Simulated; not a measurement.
# Geometry relaxation of C$_{48}$H$_{2}$O (part 1 of 3)

System: C$_{48}$H$_{2}$O (slab, 51 atoms in the cell).
Method: DFT PBE+D3(BJ), scalar-relativistic, plane waves, PAW, no spin polarisation.

The structure derives from an entry of the Crystallography Open Database. The input holds or restrains some coordinates. It belongs to a series of runs on one base structure; here: 1 H2O a cell, upright, over a hollow C-C-C site.

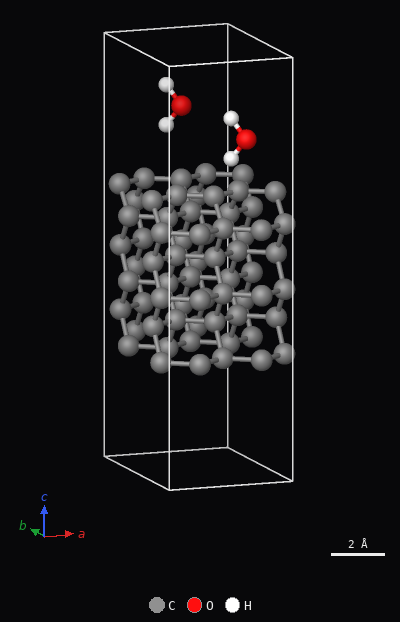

*The input geometry (ball-and-stick view of the cell of the calculation, with the vacuum cut short, seen slightly off an axis). An atom can appear more than once, as a periodic image.*

The input:
```yaml
crystal:
  lattice:
    - [5.0301999808, 0.0, 0.0]
    - [0.0, 7.1137770343, 0.0]
    - [0.0, 0.0, 25.853849976]
  atoms:
    - { symbol: C, position: [0.25, 0.5, 0.309431671] }
    - { symbol: C, position: [0.25, 0.0, 0.309431671] }
    - { symbol: C, position: [0.75, 0.5, 0.309431671] }
    - { symbol: C, position: [0.75, 0.0, 0.309431671] }
    - { symbol: C, position: [0.5, 0.625, 0.309431671] }
    - { symbol: C, position: [0.5, 0.125, 0.309431671] }
    - { symbol: C, position: [0.0, 0.625, 0.309431671] }
    - { symbol: C, position: [0.0, 0.125, 0.309431671] }
    - { symbol: C, position: [0.5, 0.75, 0.3580723956] }
    - { symbol: C, position: [0.5, 0.25, 0.3580723956] }
    - { symbol: C, position: [0.0, 0.75, 0.3580723956] }
    - { symbol: C, position: [0.0, 0.25, 0.3580723956] }
    - { symbol: C, position: [0.75, 0.875, 0.3580723956] }
    - { symbol: C, position: [0.75, 0.375, 0.3580723956] }
    - { symbol: C, position: [0.25, 0.875, 0.3580723956] }
    - { symbol: C, position: [0.25, 0.375, 0.3580723956] }
    - { symbol: C, position: [0.75, 0.0, 0.4067131201] }
    - { symbol: C, position: [0.75, 0.5, 0.4067131201] }
    - { symbol: C, position: [0.25, 0.0, 0.4067131201] }
    - { symbol: C, position: [0.25, 0.5, 0.4067131201] }
    - { symbol: C, position: [0.0, 0.125, 0.4067131201] }
    - { symbol: C, position: [0.0, 0.625, 0.4067131201] }
    - { symbol: C, position: [0.5, 0.125, 0.4067131201] }
    - { symbol: C, position: [0.5, 0.625, 0.4067131201] }
    - { symbol: C, position: [0.0, 0.2505611707, 0.4550989641] }
    - { symbol: C, position: [0.0, 0.7505611707, 0.4550989641] }
    - { symbol: C, position: [0.5, 0.2505611707, 0.4550989641] }
    - { symbol: C, position: [0.5, 0.7505611707, 0.4550989641] }
    - { symbol: C, position: [0.25, 0.3744388293, 0.4550989641] }
    - { symbol: C, position: [0.25, 0.8744388293, 0.4550989641] }
    - { symbol: C, position: [0.75, 0.3744388293, 0.4550989641] }
    - { symbol: C, position: [0.75, 0.8744388293, 0.4550989641] }
    - { symbol: C, position: [0.25, 0.5046180763, 0.5052568183] }
    - { symbol: C, position: [0.25, 0.0046180763, 0.5052568183] }
    - { symbol: C, position: [0.75, 0.5046180763, 0.5052568183] }
    - { symbol: C, position: [0.75, 0.0046180763, 0.5052568183] }
    - { symbol: C, position: [0.5, 0.6203819237, 0.5052568183] }
    - { symbol: C, position: [0.5, 0.1203819237, 0.5052568183] }
    - { symbol: C, position: [0.0, 0.6203819237, 0.5052568183] }
    - { symbol: C, position: [0.0, 0.1203819237, 0.5052568183] }
    - { symbol: C, position: [0.5, 0.7646741098, 0.5464513119] }
    - { symbol: C, position: [0.5, 0.2646741098, 0.5464513119] }
    - { symbol: C, position: [0.0, 0.7646741098, 0.5464513119] }
    - { symbol: C, position: [0.0, 0.2646741098, 0.5464513119] }
    - { symbol: C, position: [0.75, 0.8603258902, 0.5464513119] }
    - { symbol: C, position: [0.75, 0.3603258902, 0.5464513119] }
    - { symbol: C, position: [0.25, 0.8603258902, 0.5464513119] }
    - { symbol: C, position: [0.25, 0.3603258902, 0.5464513119] }
    - { symbol: O, position: [0.5961222287, 0.9437191442, 0.6471326418] }
    - { symbol: H, position: [0.5, 0.9951086301, 0.616847017] }
    - { symbol: H, position: [0.5, 0.9951086301, 0.6774221345] }
basis:
  ecutwfc: 420
kpoints:
  mp_grid: { grid: [3, 2, 1] }
hamiltonian:
  xc: pbe
  dispersion: d3bj
scf:
  occupations: { method: gaussian, width: 0.05 }
output:
  forces: true
  eigenvalues: true
  write_density: true
  write_potential: true
  elf: true
  volumetric_format: npy
relax:
  adjacent_minimum: "off"
  f_tol: 0.04
  max_steps: 100
  constraints:
    - { sites: [0, 1, 2, 3, 4, 5, 6, 7, 8, 9, 10, 11, 12, 13, 14, 15, 16, 17, 18, 19, 20, 21, 22, 23] }
efield:
  axis: 3
  dipole_correction: true
  ramp_width: 0.04
```

Hardware: 4 threads of Arm Neoverse V2, 24 GiB of memory available, shared host.

Command:
```bash
dft run input.yaml --threads 4 --pin off --max-ram 10240MiB --backend cpu --events-out ev --progress --plain --runs-dir out
```

Log:
```
Engine: dft, aarch64-unknown-linux-gnu
Pseudopotentials: kind: paw
Pseudopotential: C, paw, valence charge 4, recommended cutoff 420 eV (normal), C.paw
Pseudopotential: O, paw, valence charge 6, recommended cutoff 420 eV (normal), O.paw
Pseudopotential: H, paw, valence charge 1, recommended cutoff 420 eV (normal), H.paw
Functional definition: PBE
  parameter kappa = 0.804
  parameter beta = 0.06672455060314922
  exchange = pbe_x(kappa = kappa, mu = beta*pi^2/3)
  correlation = pbe_c(beta = beta)
Crystal: 51 atoms, lattice volume = 925.147 Å³
Basis set: ecut = 420 eV, 18105 PW (Γ), exchange–correlation on 72×96×360 points (8 copies of the dense FFT grid, shifted against one another)
Bands: 151, of which v1, the nominal top of the filled ones, is band 100 counted from 1 (99 counted from 0)
Symmetry: 1 space group operations
Space group: P1 (ITA 1), of the structure as read, at distance tolerance 9.7e-5 Å
k-points: 4 of 6 (time reversal used)
Non-local potential: C, projectors of the file, l = 0: 2, l = 1: 2, l = 2: 1
Non-local potential: O, projectors of the file, l = 0: 2, l = 1: 2, l = 2: 1
Non-local potential: H, projectors of the file, l = 0: 2, l = 1: 1
PAW form: soft (Blöchl's): semilocal exchange-correlation on the pseudo side does not see the compensation charge
PAW one-centre angular grid: C, 110 points (default); XC on 64 Gauss nodes
PAW one-centre angular grid: O, 110 points (default); XC on 64 Gauss nodes
PAW one-centre angular grid: H, 110 points (default); XC on 64 Gauss nodes
Initial density: superposition of atomic densities (neutral atoms: chi_scale 0, normalization atom), corrected by the library's trained network
Initial wavefunctions: pseudopotential atomic-orbital guess
Functional: x = pbe(κ = 0.804, μ = 0.2195149727645171), c = pbe(β = 0.06672455060314922)
SCF iter   1: F=—  HF=-12619.082103 eV  |F-HF|=—  |Δ(HF+E_count)|=         —  Δρ=1.03e-2  dr2=3.56e0  ethr=1.77e-3  p=0.042 e·Å  D=8.29e-3 V/Å  ΔV_dip=-0.21 eV  dr2_dipole=8.51e-3  V_vac-E_F(+/−)=4.97/5.19 eV  ⟨swp⟩=10.8  Hψ=3934  notcnv=0  defer=133
efield: sawtooth ramp at fractional position 0.9734 (placed from the atoms, in the widest stretch of the axis that holds none; the zero of the levels goes with the place), width 0.0400; the density the first Hamiltonian is built on has a dipole p = 0.042 e·Å; the dipole correction subtracts the counter field D = 8.29e-3 V/Å, which shifts the + side's vacuum level by -0.21 eV against the − side's; the planar-averaged density in the ramp window peaks in size at 6.0e-6 e/Å³
preconditioner: auto → LDOS  [insulator: Δε(μ)=0.155 eV  Ē_g=15.340 eV  σ=0.050 eV  W_gap=0.64  n_scr=146 (ndim 8)  ℏωp=17.3 eV  f_vac=0.610  D(μ)=12.00/eV (n_scr^D=52)  ε∞_Penn≈2.3  β→1.0]
SCF iter   2: F=—  HF=-12618.744282 eV  |F-HF|=—  |Δ(HF+E_count)|=   3.38e-1  Δρ=7.58e-3  dr2=2.53e0  ethr=1.77e-3  p=0.060 e·Å  D=1.18e-2 V/Å  ΔV_dip=-0.30 eV  dr2_dipole=8.34e-1  V_vac-E_F(+/−)=5.34/5.64 eV  ⟨swp⟩=2.2  Hψ=916  notcnv=0  defer=172
SCF iter   3: F=—  HF=-12618.587146 eV  |F-HF|=—  |Δ(HF+E_count)|=   1.57e-1  Δρ=3.73e-3  dr2=4.79e-1  ethr=1.27e-3  p=0.138 e·Å  D=2.70e-2 V/Å  ΔV_dip=-0.70 eV  dr2_dipole=4.94e-2  V_vac-E_F(+/−)=4.99/5.69 eV  ⟨swp⟩=2.2  Hψ=689  notcnv=0  defer=172
SCF iter   4: F=—  HF=-12618.552077 eV  |F-HF|=—  |Δ(HF+E_count)|=   3.51e-2  Δρ=2.26e-3  dr2=1.36e-1  ethr=2.39e-4  p=0.139 e·Å  D=2.72e-2 V/Å  ΔV_dip=-0.70 eV  dr2_dipole=4.46e-4  V_vac-E_F(+/−)=5.08/5.79 eV  ⟨swp⟩=2.0  Hψ=835  notcnv=0  defer=173
SCF iter   5: F=—  HF=-12618.536240 eV  |F-HF|=—  |Δ(HF+E_count)|=   1.58e-2  Δρ=1.80e-3  dr2=5.21e-2  ethr=6.78e-5  p=0.160 e·Å  D=3.13e-2 V/Å  ΔV_dip=-0.81 eV  dr2_dipole=1.83e-3  V_vac-E_F(+/−)=5.09/5.90 eV  ⟨swp⟩=2.0  Hψ=798  notcnv=0  defer=173
SCF iter   6: F=—  HF=-12618.529038 eV  |F-HF|=—  |Δ(HF+E_count)|=   7.20e-3  Δρ=6.71e-4  dr2=6.91e-3  ethr=2.61e-5  p=0.168 e·Å  D=3.29e-2 V/Å  ΔV_dip=-0.85 eV  dr2_dipole=8.29e-5  V_vac-E_F(+/−)=5.11/5.96 eV  ⟨swp⟩=2.0  Hψ=1080  notcnv=0  defer=173
SCF iter   7: F=—  HF=-12618.528965 eV  |F-HF|=—  |Δ(HF+E_count)|=   7.32e-5  Δρ=1.67e-4  dr2=3.85e-4  ethr=3.45e-6  p=0.171 e·Å  D=3.34e-2 V/Å  ΔV_dip=-0.86 eV  dr2_dipole=3.64e-5  V_vac-E_F(+/−)=5.11/5.97 eV  ⟨swp⟩=2.0  Hψ=824  notcnv=0  defer=173
SCF iter   8: F=-12618.529007 eV  HF=-12618.529004 eV  |F-HF|=3.33e-6  |Δ(HF+E_count)|=   3.84e-5  Δρ=5.35e-5  dr2=2.79e-5  ethr=2.00e-8  p=0.171 e·Å  D=3.34e-2 V/Å  ΔV_dip=-0.86 eV  dr2_dipole=2.54e-9  V_vac-E_F(+/−)=5.11/5.97 eV  ⟨swp⟩=38.8  Hψ=9791  notcnv=0
SCF 1 converged in 8 iterations: F = -12618.529007 eV  dr2 = 2.79e-5
  greatest PAW one-centre occupation: 0.869 electrons in one spin orbital (limit 2), on the O atom at site 48 (counted from 0), in its partial waves of l = 0
relax step   1: F+E_penalty+E_count = -12618.52900696 eV  Δ(F+E_penalty+E_count) = +0.000e0 eV  max|allowed force component| = 8.011e-1 eV/Å  Δτ_max = 0.0000 Å  (8 SCF iters, dr2 threshold 4.00e-5 eV, accepted)
Initial density: handed on by an earlier stage of this run
Initial wavefunctions: those handed on with the density
iter 1 solved again at ethr=1.86e-4 eV; its pass at ethr=3.10e-3 eV (dr2=3.73e-1 eV) is discarded
SCF iter   1: F=—  HF=-12618.677058 eV  |F-HF|=—  |Δ(HF+E_count)|=         —  Δρ=1.06e-2  dr2=3.75e-1  ethr=1.86e-4  p=0.171 e·Å  D=3.34e-2 V/Å  ΔV_dip=-0.86 eV  dr2_dipole=8.23e-5  V_vac-E_F(+/−)=5.11/5.97 eV  ⟨swp⟩=1.2  Hψ=2643  notcnv=0  defer=134
efield: sawtooth ramp at fractional position 0.9734 (handed on by an earlier solve), width 0.0400; the density the first Hamiltonian is built on has a dipole p = 0.171 e·Å; the dipole correction subtracts the counter field D = 3.34e-2 V/Å, which shifts the + side's vacuum level by -0.86 eV against the − side's; the planar-averaged density in the ramp window peaks in size at 8.3e-7 e/Å³
preconditioner: auto → LDOS  [insulator: Δε(μ)=0.107 eV  Ē_g=15.368 eV  σ=0.050 eV  W_gap=0.68  n_scr=146 (ndim 8)  ℏωp=17.3 eV  f_vac=0.609  D(μ)=12.93/eV (n_scr^D=64)  ε∞_Penn≈2.3  β→1.0]
SCF iter   2: F=—  HF=-12618.678491 eV  |F-HF|=—  |Δ(HF+E_count)|=   1.43e-3  Δρ=4.53e-3  dr2=2.20e-1  ethr=1.86e-4  p=0.087 e·Å  D=1.70e-2 V/Å  ΔV_dip=-0.44 eV  dr2_dipole=1.80e-3  V_vac-E_F(+/−)=5.54/5.97 eV  ⟨swp⟩=4.5  Hψ=1293  notcnv=0  defer=134
SCF iter   3: F=—  HF=-12618.613893 eV  |F-HF|=—  |Δ(HF+E_count)|=   6.46e-2  Δρ=1.58e-3  dr2=2.28e-2  ethr=1.10e-4  p=0.147 e·Å  D=2.87e-2 V/Å  ΔV_dip=-0.74 eV  dr2_dipole=1.73e-3  V_vac-E_F(+/−)=5.23/5.97 eV  ⟨swp⟩=3.0  Hψ=1425  notcnv=0  defer=143
SCF iter   4: F=—  HF=-12618.610517 eV  |F-HF|=—  |Δ(HF+E_count)|=   3.38e-3  Δρ=4.42e-4  dr2=1.27e-3  ethr=1.14e-5  p=0.156 e·Å  D=3.04e-2 V/Å  ΔV_dip=-0.79 eV  dr2_dipole=7.20e-5  V_vac-E_F(+/−)=5.19/5.97 eV  ⟨swp⟩=3.0  Hψ=1168  notcnv=0  defer=143
SCF iter   5: F=—  HF=-12618.610263 eV  |F-HF|=—  |Δ(HF+E_count)|=   2.54e-4  Δρ=8.07e-5  dr2=6.61e-5  ethr=6.37e-7  p=0.152 e·Å  D=2.98e-2 V/Å  ΔV_dip=-0.77 eV  dr2_dipole=4.39e-6  V_vac-E_F(+/−)=5.20/5.97 eV  ⟨swp⟩=3.0  Hψ=1211  notcnv=0  defer=143
SCF iter   6: F=-12618.610264 eV  HF=-12618.610265 eV  |F-HF|=1.54e-6  |Δ(HF+E_count)|=   2.62e-6  Δρ=2.60e-5  dr2=6.65e-6  ethr=2.01e-8  p=0.152 e·Å  D=2.97e-2 V/Å  ΔV_dip=-0.77 eV  dr2_dipole=1.72e-7  V_vac-E_F(+/−)=5.21/5.97 eV  ⟨swp⟩=30.2  Hψ=8375  notcnv=0
SCF 2 converged in 6 iterations: F = -12618.610264 eV  dr2 = 6.65e-6
relax step   2: F+E_penalty+E_count = -12618.61026369 eV  Δ(F+E_penalty+E_count) = -8.126e-2 eV  max|allowed force component| = 4.768e-1 eV/Å  Δτ_max = 0.1950 Å  (6 SCF iters, dr2 threshold 4.01e-5 eV, accepted)
[... from here on the SCF iterations and repeated set-up lines of each step are left out, up to the last step ...]
SCF 3 converged in 6 iterations: F = -12618.615953 eV  dr2 = 9.16e-6
relax step   3: F+E_penalty+E_count = -12618.61595251 eV  Δ(F+E_penalty+E_count) = -5.689e-3 eV  max|allowed force component| = 1.111e0 eV/Å  Δτ_max = 0.1911 Å  (6 SCF iters, dr2 threshold 1.42e-5 eV, accepted)
SCF 4 converged in 6 iterations: F = -12618.649780 eV  dr2 = 7.84e-6
relax step   4: F+E_penalty+E_count = -12618.64978040 eV  Δ(F+E_penalty+E_count) = -3.383e-2 eV  max|allowed force component| = 5.452e-1 eV/Å  Δτ_max = 0.2000 Å  (6 SCF iters, dr2 threshold 1.00e-4 eV, accepted)
SCF 5 converged in 5 iterations: F = -12618.642175 eV  dr2 = 2.84e-5
relax step   5: F+E_penalty+E_count = -12618.64217510 eV  Δ(F+E_penalty+E_count) = +7.605e-3 eV  max|allowed force component| = 1.033e0 eV/Å  Δτ_max = 0.1653 Å  (5 SCF iters, dr2 threshold 7.16e-5 eV, rejected (line search))
SCF 6 converged in 9 iterations: F = -12618.656946 eV  dr2 = 5.61e-8
relax step   6: F+E_penalty+E_count = -12618.65694571 eV  Δ(F+E_penalty+E_count) = -7.165e-3 eV  max|allowed force component| = 3.747e-1 eV/Å  Δτ_max = 0.0827 Å  (9 SCF iters, accepted)
SCF 7 converged in 5 iterations: F = -12618.664848 eV  dr2 = 7.96e-6
relax step   7: F+E_penalty+E_count = -12618.66484752 eV  Δ(F+E_penalty+E_count) = -7.902e-3 eV  max|allowed force component| = 1.948e-1 eV/Å  Δτ_max = 0.0966 Å  (5 SCF iters, dr2 threshold 3.38e-5 eV, accepted)
SCF 8 converged in 6 iterations: F = -12618.667536 eV  dr2 = 5.30e-6
relax step   8: F+E_penalty+E_count = -12618.66753644 eV  Δ(F+E_penalty+E_count) = -2.689e-3 eV  max|allowed force component| = 6.056e-1 eV/Å  Δτ_max = 0.1462 Å  (6 SCF iters, dr2 threshold 1.03e-5 eV, accepted)
SCF 9 converged in 6 iterations: F = -12618.676617 eV  dr2 = 2.22e-6
relax step   9: F+E_penalty+E_count = -12618.67661652 eV  Δ(F+E_penalty+E_count) = -9.080e-3 eV  max|allowed force component| = 3.912e-1 eV/Å  Δτ_max = 0.1156 Å  (6 SCF iters, dr2 threshold 9.91e-5 eV, accepted)
SCF 10 converged in 5 iterations: F = -12618.681345 eV  dr2 = 1.65e-5
relax step  10: F+E_penalty+E_count = -12618.68134503 eV  Δ(F+E_penalty+E_count) = -4.729e-3 eV  max|allowed force component| = 4.365e-1 eV/Å  Δτ_max = 0.1950 Å  (5 SCF iters, dr2 threshold 6.39e-5 eV, accepted)
SCF 11 converged in 5 iterations: F = -12618.693511 eV  dr2 = 2.69e-5
relax step  11: F+E_penalty+E_count = -12618.69351132 eV  Δ(F+E_penalty+E_count) = -1.217e-2 eV  max|allowed force component| = 1.089e-1 eV/Å  Δτ_max = 0.2000 Å  (5 SCF iters, dr2 threshold 7.95e-5 eV, accepted)
SCF 12 converged in 10 iterations: F = -12618.694443 eV  dr2 = 1.11e-8
relax step  12: F+E_penalty+E_count = -12618.69444272 eV  Δ(F+E_penalty+E_count) = -9.314e-4 eV  max|allowed force component| = 4.750e-1 eV/Å  Δτ_max = 0.1962 Å  (10 SCF iters, accepted)
SCF 13 converged in 6 iterations: F = -12618.690474 eV  dr2 = 2.78e-6
relax step  13: F+E_penalty+E_count = -12618.69047397 eV  Δ(F+E_penalty+E_count) = +3.969e-3 eV  max|allowed force component| = 9.838e-1 eV/Å  Δτ_max = 0.1952 Å  (6 SCF iters, dr2 threshold 1.41e-5 eV, rejected (line search))
SCF 14 converged in 7 iterations: F = -12618.700977 eV  dr2 = 2.91e-8
relax step  14: F+E_penalty+E_count = -12618.70097674 eV  Δ(F+E_penalty+E_count) = -6.534e-3 eV  max|allowed force component| = 3.701e-1 eV/Å  Δτ_max = 0.0953 Å  (7 SCF iters, accepted)
SCF 15 converged in 4 iterations: F = -12618.704523 eV  dr2 = 4.30e-5
relax step  15: F+E_penalty+E_count = -12618.70452278 eV  Δ(F+E_penalty+E_count) = -3.546e-3 eV  max|allowed force component| = 1.972e-1 eV/Å  Δτ_max = 0.0658 Å  (4 SCF iters, dr2 threshold 8.32e-5 eV, accepted)
SCF 16 converged in 6 iterations: F = -12618.708292 eV  dr2 = 2.74e-6
relax step  16: F+E_penalty+E_count = -12618.70829150 eV  Δ(F+E_penalty+E_count) = -3.769e-3 eV  max|allowed force component| = 1.210e-1 eV/Å  Δτ_max = 0.1451 Å  (6 SCF iters, dr2 threshold 1.10e-5 eV, accepted)
SCF 17 converged in 6 iterations: F = -12618.710592 eV  dr2 = 3.38e-6
relax step  17: F+E_penalty+E_count = -12618.71059197 eV  Δ(F+E_penalty+E_count) = -2.300e-3 eV  max|allowed force component| = 2.508e-1 eV/Å  Δτ_max = 0.1949 Å  (6 SCF iters, dr2 threshold 4.16e-6 eV, accepted)
SCF 18 converged in 5 iterations: F = -12618.711985 eV  dr2 = 1.19e-5
relax step  18: F+E_penalty+E_count = -12618.71198529 eV  Δ(F+E_penalty+E_count) = -1.393e-3 eV  max|allowed force component| = 1.161e-1 eV/Å  Δτ_max = 0.0899 Å  (5 SCF iters, dr2 threshold 2.37e-5 eV, accepted)
SCF 19 converged in 6 iterations: F = -12618.712029 eV  dr2 = 6.91e-7
relax step  19: F+E_penalty+E_count = -12618.71202917 eV  Δ(F+E_penalty+E_count) = -4.387e-5 eV  max|allowed force component| = 1.320e-1 eV/Å  Δτ_max = 0.0896 Å  (6 SCF iters, dr2 threshold 2.89e-6 eV, accepted)
SCF 20 converged in 6 iterations: F = -12618.712562 eV  dr2 = 1.77e-7
relax step  20: F+E_penalty+E_count = -12618.71256170 eV  Δ(F+E_penalty+E_count) = -5.325e-4 eV  max|allowed force component| = 8.731e-2 eV/Å  Δτ_max = 0.0269 Å  (6 SCF iters, dr2 threshold 3.74e-6 eV, accepted)
SCF 21 converged in 5 iterations: F = -12618.713073 eV  dr2 = 2.88e-6
relax step  21: F+E_penalty+E_count = -12618.71307304 eV  Δ(F+E_penalty+E_count) = -5.113e-4 eV  max|allowed force component| = 2.412e-2 eV/Å  Δτ_max = 0.0451 Å  (5 SCF iters, dr2 threshold 3.33e-6 eV, accepted)
iter 1 solved again at ethr=1.44e-9 eV; its pass at ethr=3.10e-3 eV (dr2=2.88e-6 eV) is discarded
```
